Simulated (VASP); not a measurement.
# Energy of Sn along an even scaling of the cell

System: Sn (1 atom in the cell).
Method: Kohn-Sham DFT of a periodic cell, PBE, VASP PAW PBE potentials, recommended, no spin polarisation (VASP 6.6.1).

The 7 runs differ only in the geometry, by an even scaling of the cell at fixed fractional positions. The structure derives from a Materials Project entry.

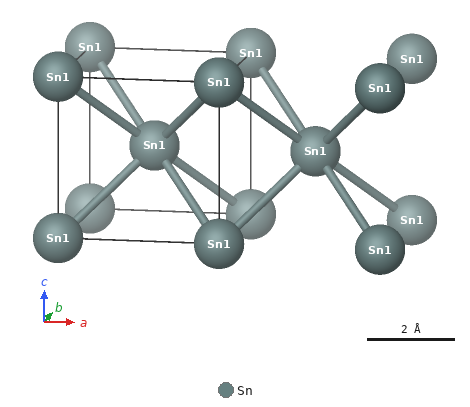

Figure 1. The structure of run 4 (ball-and-stick view of the cell 2 times as large as that of the calculation, set on its symmetry axes, repeated 2 × 1 × 1, seen slightly off an axis; atoms are numbered from 1 in the order of the input).

## INCAR of run 4
```
SYSTEM = Sn
PREC     = Accurate       ! precision mode
ENCUT    = 520            ! plane-wave cutoff, eV
EDIFF    = 1E-7           ! SCF threshold, eV
ISMEAR   = -1             ! smearing method
SIGMA    = 0.05           ! smearing width, eV
LREAL    = .False.        ! projectors in reciprocal space
LASPH    = .True.         ! aspherical terms in the spheres
NELM     = 80             ! most SCF steps
ALGO     = Normal         ! electronic algorithm
ISIF     = 2              ! what is computed and relaxed
LWAVE    = .False.        ! write WAVECAR
LCHARG   = .False.        ! write CHGCAR
GGA      = PE             ! functional
NBANDS   = 13             ! bands
```

## KPOINTS of run 4
```
regular mesh
0
Gamma
  10 10 10
  0 0 0
```

## POSCAR of run 4
```
Sn
1.0
   -1.8946518192      1.8946518192      1.8946518192
    1.8946518192     -1.8946518192      1.8946518192
    1.8946518192      1.8946518192     -1.8946518192
Sn
1
Direct
    0.0000000000      0.0000000000      0.0000000000
```

Command:
```bash
cat potpaw_PBE.64/Sn_d/POTCAR > POTCAR
mpirun -np 1 vasp_std > vasp.out
```

Lattice vectors (Å) and fractional positions of run 4:
```
  -1.894652    1.894652    1.894652
   1.894652   -1.894652    1.894652
   1.894652    1.894652   -1.894652
Sn  0.000000  0.000000  0.000000
```

Run 6 has the same physical settings and fractional positions; its lattice vectors (Å) are:
```
  -1.919584    1.919584    1.919584
   1.919584   -1.919584    1.919584
   1.919584    1.919584   -1.919584
```

## Results, with one run withheld

| run | volume per atom (Å³) | free energy per atom, from the lowest run given (meV) | pressure (GPa) |
| --- | --- | --- | --- |
| 1 | 25.573 | 23.39 | 3.95 |
| 2 | 26.117 | 11.91 | 2.70 |
| 3 | 26.661 | 4.51 | 1.57 |
| 4 | 27.205 | 0.66 | 0.60 |
| 5 | 27.749 | 0.00 | −0.29 |
| 6 | 28.293 | ? | ? |
| 7 | 28.837 | 6.91 | −1.80 |

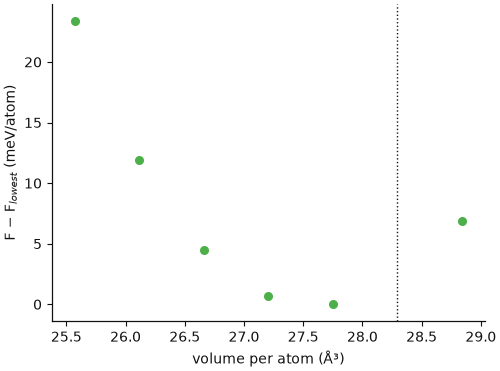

Figure 2. Free energy per atom of the runs given; the dotted line marks run 6.

Fit the runs given and predict run 6.

A cubic polynomial in V^(−2/3) (the Birch–Murnaghan form), fitted to the 6 runs given, misses them by at most 0.01 meV per atom. With x = V^(−2/3) − 0.11114 Å⁻², it reads F = 1.7759 + 2327 x + 7.2211e+05 x² + 2.9977e+06 x³ (meV per atom). At run 6 it gives 2.20 meV per atom, and the run itself gives 2.18. The slope of the fit gives a pressure −dF/dV of −1.03 GPa there, and the run prints −1.08 GPa. The fit has its minimum at 27.593 Å³ per atom, where V d²F/dV² gives 43.8 GPa: the bulk modulus at this level, since symmetry fixes the shape and the positions.

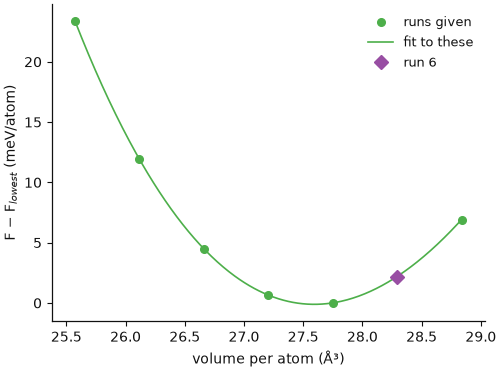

Figure 3. The fit and the withheld run.

## OSZICAR and lines of OUTCAR (run 6)
```
N       E                     dE             d eps       ncg     rms          rms(c)
DAV:   1     0.791097693129E+02    0.79110E+02   -0.71071E+03  1262   0.158E+03
DAV:   2     0.183438809582E+01   -0.77275E+02   -0.74739E+02  1332   0.341E+02
DAV:   3    -0.365767743402E+01   -0.54921E+01   -0.54731E+01  1440   0.724E+01
DAV:   4    -0.376897408481E+01   -0.11130E+00   -0.11128E+00  1453   0.111E+01
DAV:   5    -0.377261791851E+01   -0.36438E-02   -0.36438E-02  1529   0.194E+00    0.123E+00
DAV:   6    -0.376363126912E+01    0.89866E-02   -0.10247E-02  1552   0.169E+00    0.681E-01
DAV:   7    -0.376088615124E+01    0.27451E-02   -0.67568E-03  1517   0.131E+00    0.943E-02
DAV:   8    -0.376078356718E+01    0.10258E-03   -0.67601E-04  1492   0.427E-01    0.227E-02
DAV:   9    -0.376078387703E+01   -0.30985E-06   -0.11402E-05  1599   0.407E-02    0.163E-02
DAV:  10    -0.376078506068E+01   -0.11836E-05   -0.33801E-06  1532   0.226E-02    0.181E-03
DAV:  11    -0.376078518904E+01   -0.12836E-06   -0.12913E-07  1077   0.578E-03    0.466E-04
DAV:  12    -0.376078509548E+01    0.93560E-07   -0.22049E-08   816   0.170E-03
   1 F= -.37607851E+01 E0= -.37569022E+01  d E =-.776580E-02
[... from OUTCAR:]
  free energy    TOTEN  =        -3.76078510 eV
  energy without entropy =       -3.75301929  energy(sigma->0) =       -3.75690220
 E-fermi :   7.5738     XC(G=0): -10.1813     alpha+bet :-12.7742
  free  energy   TOTEN  =        -3.7607850955 eV
  energy  without entropy=       -3.7530192947  energy(sigma->0) =       -3.75690220
```

Wall time of the runs: PBE single point, 7.7 s; PBE equation of state (6 runs), 8.8 to 19 s each. They ran on one MPI rank of Intel Xeon Platinum 8259CL (Skylake/Cascade Lake). This isn't a like-for-like benchmark. The hosts were shared with other jobs, which can slow a run.
